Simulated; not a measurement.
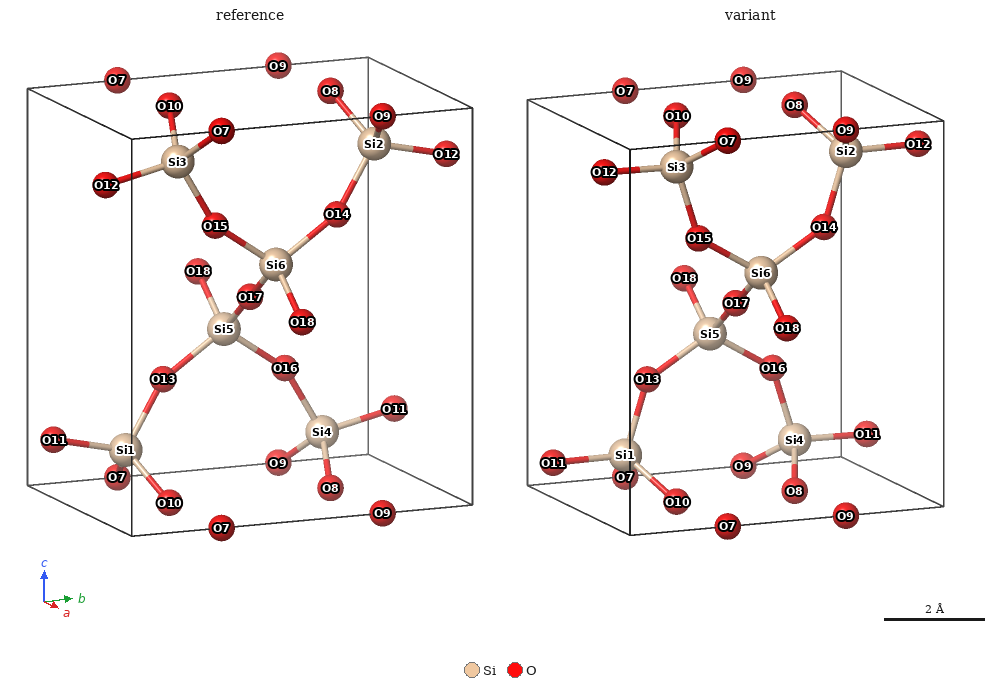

Left: solid SiO$_{2}$ (set up in Pmma). Right: the same structure after one change, at the same scale. Style: ball-and-stick. Shown: the cell of the calculation, slightly off an axis.

Method: DFT r2SCAN, scalar-relativistic, plane waves, PAW. (plane-wave cutoff 500 eV; k-point mesh 4 × 4 × 4; occupations gaussian; smearing width 0.02 eV; no spin polarisation)

Q: Which change leads from the left to the right?

A: The volume is changed by −12.0 %. The cell's shape and the atoms are relaxed at that volume.

Q: And its effect?

A: Energy change: +65.5 meV per atom. Pressure: 0.0 GPa before, 11.1 GPa after. The gap on the k-mesh goes from 6.17 to 6.22 eV. Cell: a 5.239 → 5.154 Å (−1.6 %), b 7.433 → 6.841 Å (−8.0 %), c 8.127 → 7.898 Å (−2.8 %). Volume −12.0 %. The largest moves relative to the cell, 0.44 Å, are those of O11 and O12. O11 goes along −c. By element the largest moves are O 0.44 Å, Si 0.15 Å. Near-neighbour distances before and after: O–Si 1.607 → 1.559 to 1.594 Å. The space group stays Pmma (No. 51).

Wall-clock times with 18 atoms in the input: r2SCAN fixed-volume relaxation, 2.1 min; r2SCAN cell relaxation, 2.7 min. They ran on 4 threads of Intel Xeon Platinum 8175M (Skylake/Cascade Lake). This isn't a like-for-like benchmark. The hosts were shared with other jobs. The program was a development build.
